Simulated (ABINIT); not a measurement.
BaBiO₃

The calculation's input:

```
# Pseudopotentials
pp_dirpath "./"
pseudos "Bi.GGA_PBE-JTH.xml, Ba.GGA_PBE-JTH.xml, O.GGA_PBE-JTH.xml"

# Structure
acell 11.6143551237 11.6143551237 11.6989164923
rprim
     0.8660748121    -0.4999144125     0.0000000000
     0.8660748121     0.4999144125     0.0000000000
    -0.5791872727     0.0000000000     0.8151945186
ntypat 3
znucl 83 56 8
natom 10
typat 1 1 2 2 3 3 3 3 3 3
xred
     0.5000000000     0.5000000000     0.5000000000
     0.0000000000     0.0000000000     0.0000000000
     0.7513000000     0.7513000000     0.2542000000
     0.2487000000     0.2487000000     0.7458000000
     0.7396000000     0.7396000000     0.8002000000
     0.2604000000     0.2604000000     0.1998000000
     0.2247000000     0.7099000000     0.7062000000
     0.2901000000     0.7753000000     0.2938000000
     0.7753000000     0.2901000000     0.2938000000
     0.7099000000     0.2247000000     0.7062000000
chkprim 0
chksymtnons 0
tolsym 1.0e-6

# Plane-wave basis
ecut 23.0
pawecutdg 45.0

# k points
kptopt 1
ngkpt 2 2 2
nshiftk 1
shiftk 0.0 0.0 0.0

# Exchange and correlation
ixc -116133

# Bands and occupations
nband 52
occopt 3
tsmear 0.00183747

# SCF cycle
nstep 100
tolvrs 1.0e-9

# Output
iomode 3
prtwf 0
prteig 0
prtebands 0
prtden 1
prtvha 1
prtvclmb 1
prtpot 1
```

Launched as:

```sh
abinit run.abi > log 2>&1
```

Below, planes, directions and counts refer to the conventional cell (a = 10.65 Å, b = 6.14 Å, c = 6.19 Å, α = 90.00°, β = 125.39°, γ = 90.00°).

Space group C2/m; not relaxed (largest force 0.4 eV/Å).

All numbers below come from Kohn-Sham DFT of a periodic cell, PBEsol, JTH PAW PBE v2.0 in ABINIT 10.8.3.

> Predict the valence pseudo-density between the atoms.

Bi–O (2.11 Å): ρ at the midpoint is about 0.72 e/Å³.
Bi–O (2.29 Å): the density is about 0.5 e/Å³ at the midpoint.

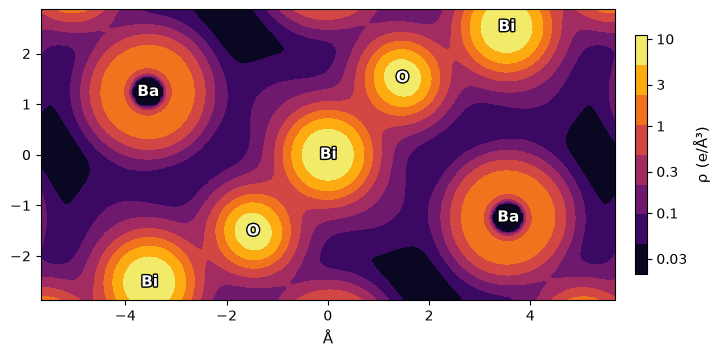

Computed valence pseudo-density on the (010) plane of the conventional cell. 

The density is the valence pseudo-density of a PAW calculation; it isn't the true density close to the nuclei.

Time and hardware: the PBEsol single point behind this (10 atoms in its input) took 2.2 min on one thread of Arm Neoverse V2. The host was shared with other jobs, which can slow a run.
